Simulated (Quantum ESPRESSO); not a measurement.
**A series of single points on CdTe**

System: CdTe (P6₃mc, 4 atoms in the cell).
Method: Kohn-Sham DFT of a periodic cell, PBEsol, GBRV 1.5 PBEsol, no spin polarisation (Quantum ESPRESSO 7.5).

The 7 runs differ only in the geometry, by an even scaling of the cell at fixed fractional positions. The structure derives from a Materials Project entry.

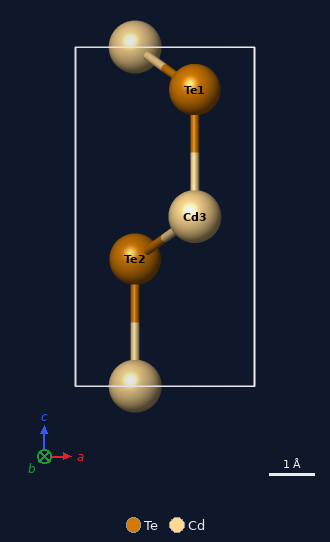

Figure 1. The structure of run 4 (ball-and-stick view of the cell of the calculation, along the b axis; atoms are numbered from 1 in the order of the input).

### Input of run 4
```
&CONTROL
  calculation = 'scf'
  prefix = 'pwscf'
  outdir = './tmp'
  pseudo_dir = './pseudo'
  tstress = .true.
  disk_io = 'nowf'
/
&SYSTEM
  ibrav = 0
  nat = 4
  ntyp = 2
  ecutwfc = 45
  ecutrho = 360
  nbnd = 26
  occupations = 'smearing'
  smearing = 'fd'
  degauss = 0.00367493
/
&ELECTRONS
  conv_thr = 8d-10
  electron_maxstep = 120
  mixing_beta = 0.5
/
ATOMIC_SPECIES
Te   127.6000 te_pbesol_v1.uspp.F.UPF
Cd   112.4140 cd_pbesol_v1.uspp.F.UPF
CELL_PARAMETERS angstrom
   4.6332671542    0.0000000000    0.0000000000
  -2.3166335771    4.0125270580    0.0000000000
   0.0000000000    0.0000000000    7.6024321800
ATOMIC_POSITIONS crystal
Te     0.6666666667    0.3333333333    0.8746354400
Te     0.3333333333    0.6666666667    0.3746354400
Cd     0.6666666667    0.3333333333    0.5003645600
Cd     0.3333333333    0.6666666667    0.0003645600
K_POINTS automatic
7 7 4 0 0 0
```

Command:
```bash
OMP_NUM_THREADS=1 mpirun -n 2 pw.x -nk 2 -in pw.in > pw.out
```

Run 6 differs from it as follows:
```diff
-   4.6332671542    0.0000000000    0.0000000000
-  -2.3166335771    4.0125270580    0.0000000000
-   0.0000000000    0.0000000000    7.6024321800
+   4.6942381877    0.0000000000    0.0000000000
+  -2.3471190938    4.0653295219    0.0000000000
+   0.0000000000    0.0000000000    7.7024756551
```

### Results, with one run withheld

| run | volume per atom (Å³) | free energy per atom, from the lowest run given (meV) | pressure (GPa) | gap on the mesh (eV) |
| --- | --- | --- | --- | --- |
| 1 | 33.214 | 5.37 | 1.56 | 0.76 |
| 2 | 33.921 | 0.64 | 0.57 | 0.70 |
| 3 | 34.628 | 0.00 | −0.30 | 0.64 |
| 4 | 35.334 | 2.96 | −1.07 | 0.58 |
| 5 | 36.041 | 9.13 | −1.75 | 0.52 |
| 6 | 36.748 | ? | ? | ? |
| 7 | 37.454 | 29.67 | −2.89 | 0.41 |

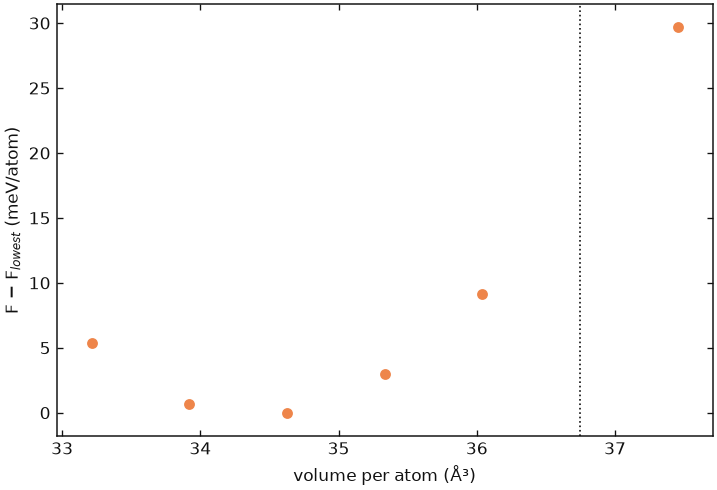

Figure 2. Free energy per atom of the runs given; the dotted line marks run 6.

Estimate the energy of run 6 from the others.

A cubic polynomial in V^(−2/3) (the Birch–Murnaghan form), fitted to the 6 runs given, misses them by under 0.01 meV per atom. With x = V^(−2/3) − 0.09336 Å⁻², it reads F = 1.3881 − 2661.7 x + 1.1015e+06 x² + 4.9849e+06 x³ (meV per atom). At run 6 it gives 18.15 meV per atom, and the run itself gives 18.15. The slope of the fit gives a pressure −dF/dV of −2.34 GPa there, and the run prints −2.35 GPa. The fit has its minimum at 34.391 Å³ per atom, where V d²F/dV² gives 41.4 GPa. Cell shape and fractional positions are held, so this is the stiffness under even scaling; the relaxed bulk modulus wasn't computed. The gap on the mesh goes, without turning, from 0.76 eV in run 1 to 0.41 eV in run 7; run 6 has 0.46 eV. These are gaps of this functional on this mesh, which can miss the band edges; they aren't the measured gap.

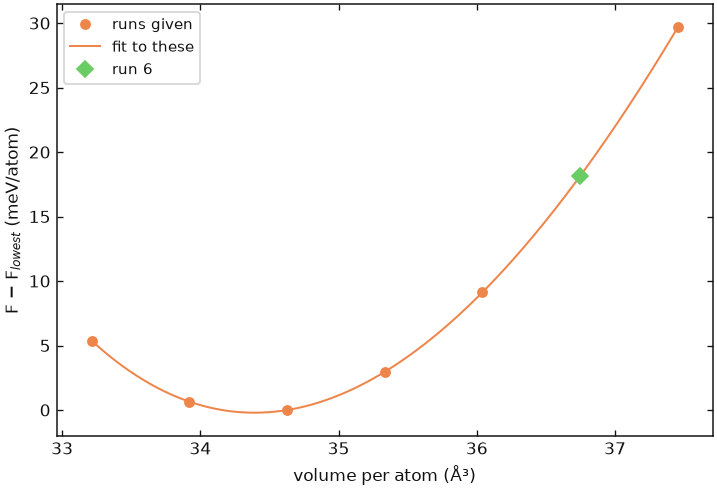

Figure 3. The fit and the withheld run.

### Some lines of the output (run 6)
```
[...]
     number of k points=    24  Fermi-Dirac smearing, width (Ry)=  0.0037
     total energy              =    -281.89742335 Ry
     total energy              =    -281.94247495 Ry
     total energy              =    -281.94381749 Ry
     total energy              =    -281.94394028 Ry
     total energy              =    -281.94405367 Ry
     total energy              =    -281.94405812 Ry
     total energy              =    -281.94405831 Ry
     total energy              =    -281.94405853 Ry
     the Fermi energy is     4.4324 ev
!    total energy              =    -281.94405854 Ry
     The total energy is F=E-TS. E is the sum of the following terms:
     Computing stress (Cartesian axis) and pressure
          total   stress  (Ry/bohr**3)                   (kbar)     P=      -23.55
```

Notes on the run: negative rho.

Cost: 7 timed runs behind this (PBEsol single point; inputs of 4 atoms) took 27 to 40 s of wall time each (median 35 s), on 2 MPI ranks of Intel Xeon 6975P-C (Granite Rapids). The hosts were shared with other jobs.
